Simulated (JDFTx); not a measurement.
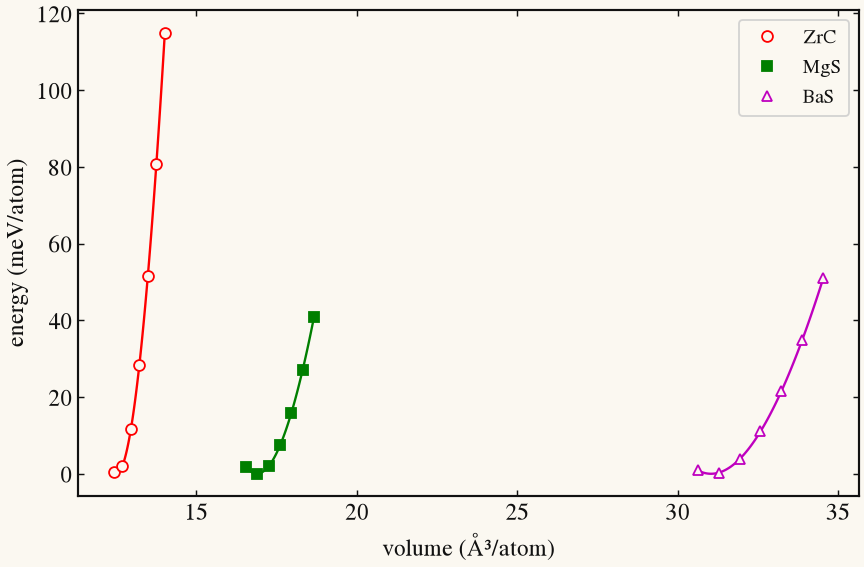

Figure. Energy against volume, with one curve for each compound, for BaS, MgS and ZrC (all in space group Fm-3m (No. 225)).

Settings that differ: ZrC: density cutoff 8930 eV, wave cutoff 1120 eV, k mesh 10×10×10; MgS: density cutoff 9140 eV, wave cutoff 1140 eV, k mesh 9×9×9; BaS: density cutoff 5880 eV, wave cutoff 735 eV, k mesh 7×7×7.

The fitted equilibrium volumes, smallest first, are ZrC 12.516, MgS 16.892, BaS 31.036 Å³/atom. The fitted bulk moduli, smallest first, are BaS 50.5, MgS 83.1, ZrC 246.7 GPa.

How it was computed, with JDFTx 1.7.0 (patched build): plane-wave DFT, no spin polarisation; energies at scaled volumes of the given cell, shape and fractions fixed, counted from the fit's minimum, third-order Birch-Murnaghan fit. Level: LDA.

- occupations: Fermi–Dirac
- smearing width: 0.05 eV
- potentials: PseudoDojo SR LDA 0.4.1 standard

Limits of the calculation: this release of the barium file is off (BaS).
